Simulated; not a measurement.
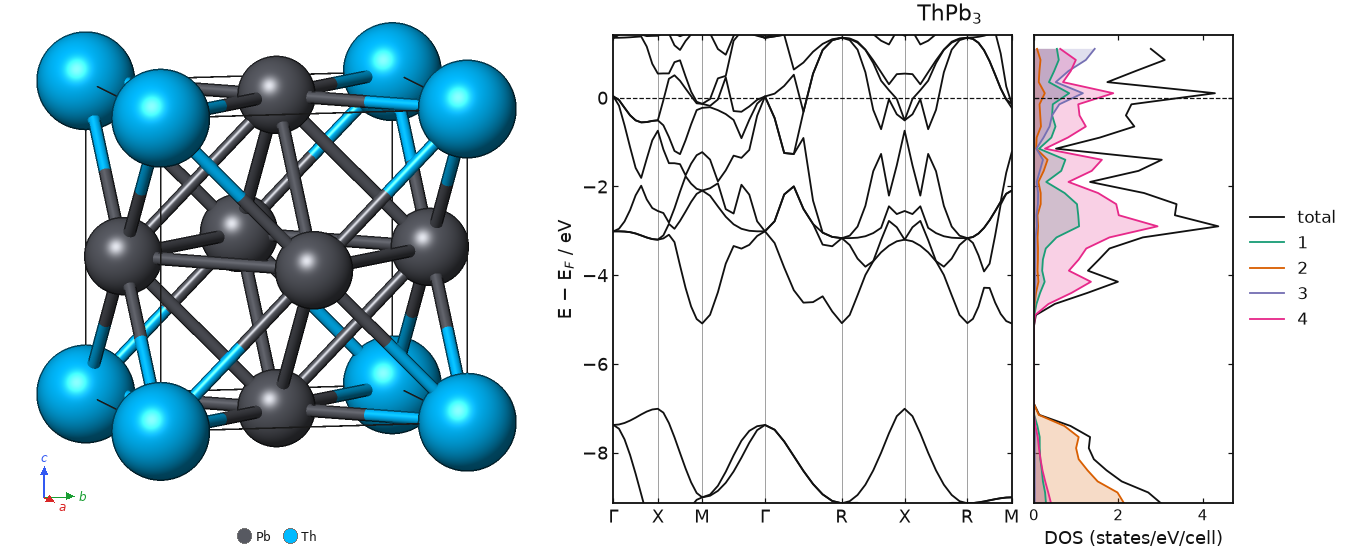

Band structure and density of states, beside the structure. Energies are counted from the Fermi level. The path runs straight from each named point to the next. The partial curves are projected on Löwdin-orthogonalised atomic shells.

Calculation on ThPb₃, space group Pm-3m (No. 221), 4 atoms in the cell.

Method: DFT with r2SCAN, PAW plane waves, no spin polarisation, 7×7×7 k mesh.

> The numbered curves are projections. Which is which? The candidates: Pb 6p, Pb 6s, Th 5f, Th 6d.

1 is Th 6d; 2 is Pb 6s; 3 is Th 5f; 4 is Pb 6p.

> Metal, semiconductor or insulator?

A metal: bands cross the Fermi level along this path.

Spin-orbit coupling is left out, which matters for Th and Pb.

Cost: the run behind this (4 atoms in its input) took 43 s on one thread (processor not recorded). The program was a development build.
